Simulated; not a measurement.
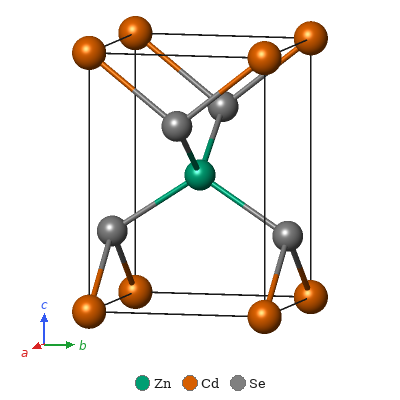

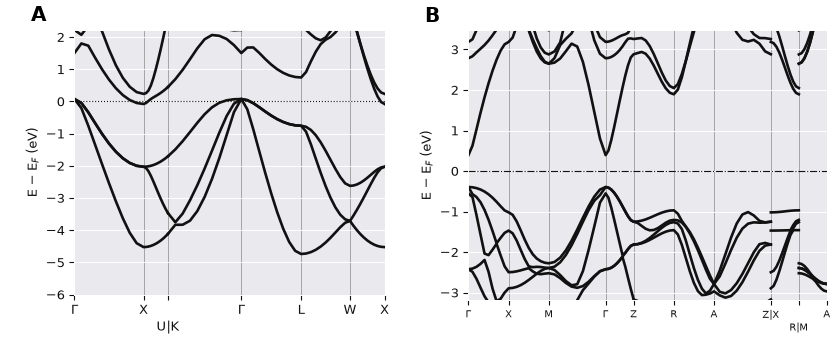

The first picture shows a structure, the second two computed band structures of different materials (energies from the Fermi level, put mid-gap where there is a gap). The structure was calculated with DFT, PBE, plane waves, PAW, no spin polarisation.

Q: Which plot belongs to the structure shown?

A: B. The structure is ZnCdSe2, space group P-4m2 (No. 115), 4 atoms in the cell, and the calculation gives a gap of 0.8 eV. The other plot: A is Mg2Sn, space group Fm-3m (No. 225), 3 atoms in the cell, antifluorite type (PBE, metal).

Of two timed runs behind this (PBE band structure), the shorter took 3.8 s of wall time and the longer 6.1 s, on 2 threads of Arm Neoverse N1 or Intel Xeon 6975P-C (Granite Rapids). Shared hosts; development build.
